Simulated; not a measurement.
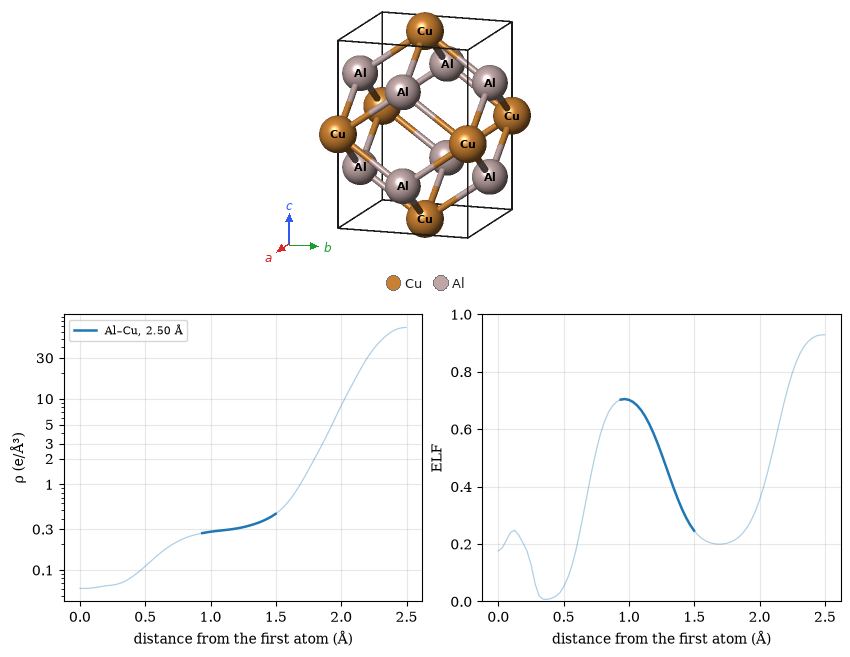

Al$_{2}$Cu. Valence pseudo-density and electron localisation function along straight lines between neighbouring atoms. Thin, pale parts lie inside the atomic spheres. The structure is drawn too.

Space group I4/mmm; a cell that goes back to a database of computed crystals (as listed there, or changed since), not necessarily the ambient phase; computed pressure about −5 GPa in this cell.

The calculation used Kohn-Sham DFT of a periodic cell, LDA, built-in PAW.

The density is the valence pseudo-density of a PAW calculation; it isn't the true density close to the nuclei.

> What can be read from the curves?

Al–Cu (2.50 Å): ρ at the midpoint is about 0.32 e/Å³; the ELF peaks at about 0.70 between the atoms.

Time and hardware: a run of the LDA single point behind this (3 atoms in its input) needed 3 s on 2 threads of Arm Neoverse V1, with a peak memory of 0.34 GiB. The host was shared, so the time is rough. The program was a development build.
